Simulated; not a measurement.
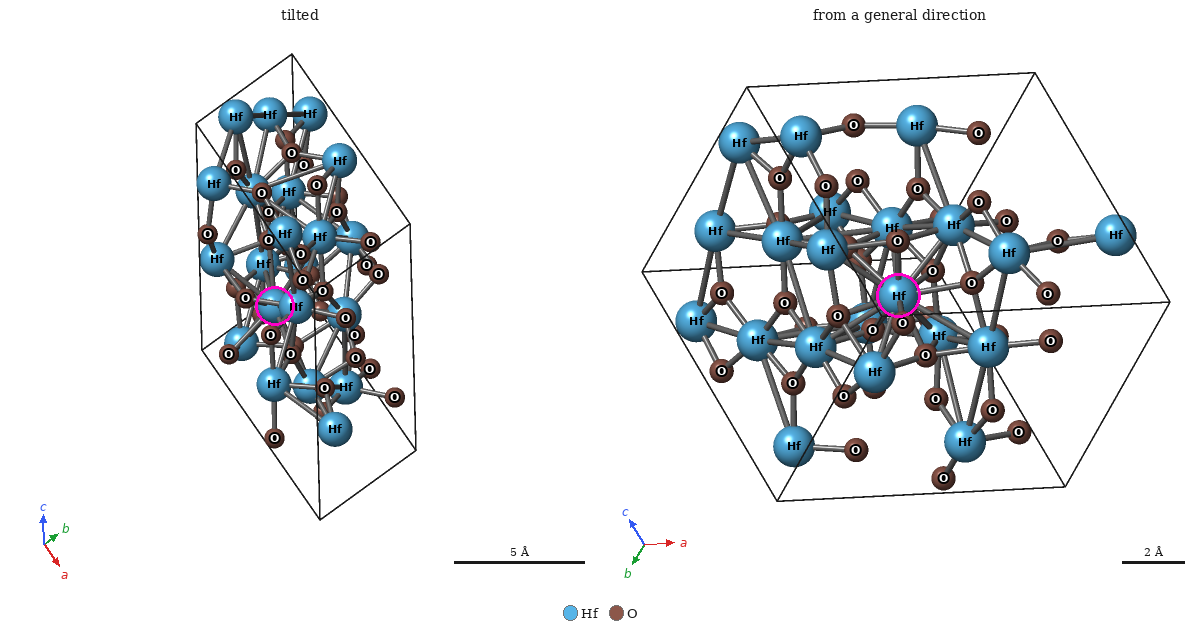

This ball-and-stick model is shown slightly off an axis and from a general direction. The supercell is outlined; an atom on or near a face, edge or corner is repeated at each equivalent position. The host is HfO2, in a cell of 48 sites, and the cell carries a charge of +2. A ring marks the defect's site.

Question: Spot the defect.

Answer: An interstitial hafnium atom. It is bonded to eight Hf and eight O (about 2.9 to 3.4 Å to Hf, 2.1 to 2.6 Å to O). Some metal-metal contacts may not be counted.

The atoms were relaxed in the host's cell with DFT PBEsol, scalar-relativistic, plane waves, PAW.

Cost: the PBEsol relaxation behind this (49 atoms in its input) took 5 min on 4 threads of Arm Neoverse V2, with a peak memory of 3.3 GiB. The machine was shared, so the time is rough. The program was a development build.
